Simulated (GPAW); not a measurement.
System: MoS₂ (space group R3m).

Calculation (GPAW 26.7.0): PAW DFT in plane waves, on a grid or in atomic orbitals, no spin polarisation; energies at scaled volumes of the given cell, shape and fractions fixed, counted from the fit's minimum, third-order Birch-Murnaghan fit. All runs: no spin polarisation.

- occupations: Fermi–Dirac
- smearing width: 0.05 eV
- wave cutoff: 600 eV

Settings that differ: PBEsol: k mesh 10×10×10, potentials PAW-data-sets-made-by gpaw-setup-for-the-functional; LDA: k mesh 7×7×7, potentials GPAW-PAW-data-sets-(gpaw-data-1.2.1).

What does the calculation give for the pressure against volume, with one curve for each functional? The cases: PBEsol; LDA.

The fitted equilibrium volumes, smallest first, are LDA 17.409, PBEsol 17.763 Å³/atom. The fitted bulk moduli, smallest first, are PBEsol 153.5, LDA 161.6 GPa. For PBEsol, the pressure falls from 11.17 GPa at volume 16.66 Å³/atom to −7.73 GPa at 18.79 Å³/atom, and changes sign near 17.75 Å³/atom. For LDA, the pressure falls from 7.65 GPa at volume 16.66 Å³/atom to −10.56 GPa at 18.79 Å³/atom, and changes sign near 17.40 Å³/atom.

PBEsol:
| volume (Å³/atom) | pressure (GPa) |
| --- | --- |
| 16.66 | 11.17 |
| 17.02 | 7.12 |
| 17.37 | 3.48 |
| 17.73 | 0.21 |
| 18.08 | −2.73 |
| 18.44 | −5.37 |
| 18.79 | −7.73 |

LDA:
| volume (Å³/atom) | pressure (GPa) |
| --- | --- |
| 16.66 | 7.65 |
| 17.02 | 3.73 |
| 17.37 | 0.21 |
| 17.73 | −2.94 |
| 18.08 | −5.76 |
| 18.44 | −8.29 |
| 18.79 | −10.56 |

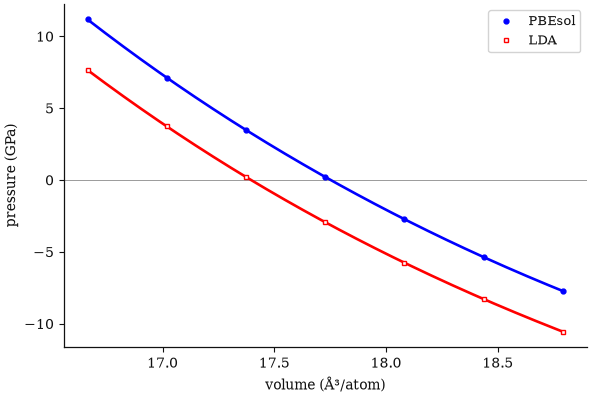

Keep in mind: the atomic fractions, and in a volume scan the shape, are frozen while scaling, which makes layered, chain and framework solids too stiff.

Wall-clock times with 3 atoms in the input: PBEsol equation of state, 7.7 min on 4 MPI ranks of Arm Neoverse V2; LDA equation of state, 16 min on one thread of Arm Neoverse V1. Each time covers all that its run computed. The hosts were shared with other jobs, which can slow a run.
